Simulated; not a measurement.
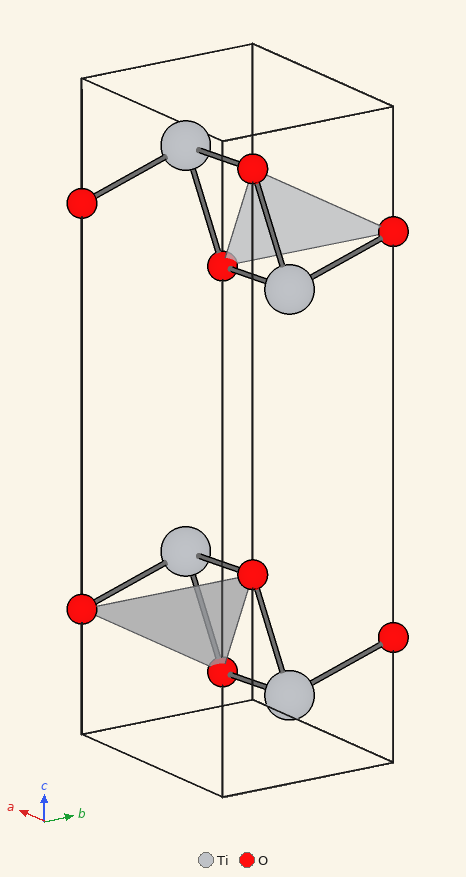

Shown here is a polyhedral view of the crystal, taken from a general direction. The conventional unit cell is drawn as a box.

Characterise what is shown.

The solid is Ti₂O. Space group: P-3m1 (No. 164). Lattice: primitive hexagonal. It has 6 atoms to the cell (4 Ti, 2 O). Counting atoms within bonding range gives coordination numbers of Ti 3 to 6 (mean 4.5) and O 6. Some metal-metal contacts may not be counted.

The structure comes from a structure as deposited in the Crystallography Open Database. The crystal was then opened or pressed together across a cut. It went into a calculation with the program.

Timing: the r2SCAN single point behind this (6 atoms in its input) took 29 s of wall time on 2 threads of virtual AMD Turin (Zen 5), with a peak memory of 0.97 GiB. The host was shared with other jobs. The program was a development build.
